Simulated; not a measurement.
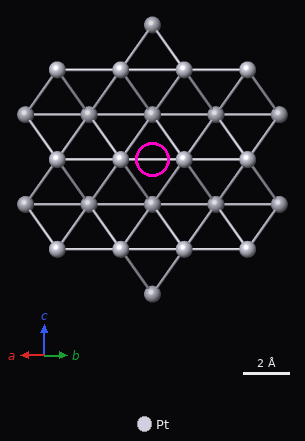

Perfect Pt. The picture is a ball-and-stick view of the atoms within 6.0 Å of one point, in a slice 3.4 Å thick across the line of sight, seen along [110].

Method: DFT PBE, scalar-relativistic, plane waves, PAW. (plane-wave cutoff 420 eV; k-point mesh 4 × 4 × 4; occupations gaussian; smearing width 0.1 eV; no spin polarisation) The cell is small and the k-mesh coarse, so the numbers are rough. The axes drawn are those of the host's conventional cell.

An extra carbon atom is put between the host's atoms (an interstitial) at the ringed place, in charge state 0. The supercell has 27 sites, and the atoms are relaxed at the host's cell.

> Predict the relaxed surroundings of the defect.

The C atom starts with 6 Pt at 1.99 Å around its place and ends with 6 Pt at 2.05 Å. Of the host's atoms, a platinum atom moves furthest from its site, by 0.07 Å. Relaxing the atoms from the host's sites lowers the energy by 0.45 eV. At a tolerance of 0.02 Å the relaxed supercell has space group Fm-3m.

The relaxed defect, seen from the same direction:

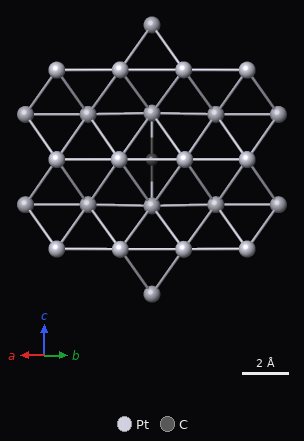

Wall-clock times, where recorded: PBE single point (27 atoms), 15 s; PBE relaxation (28 atoms), 98 s. They ran on 4 threads of Intel Xeon Platinum 8259CL (Skylake/Cascade Lake). The times give a sense of scale, and aren't a controlled comparison. The machines were shared with other jobs. The program was a development build.
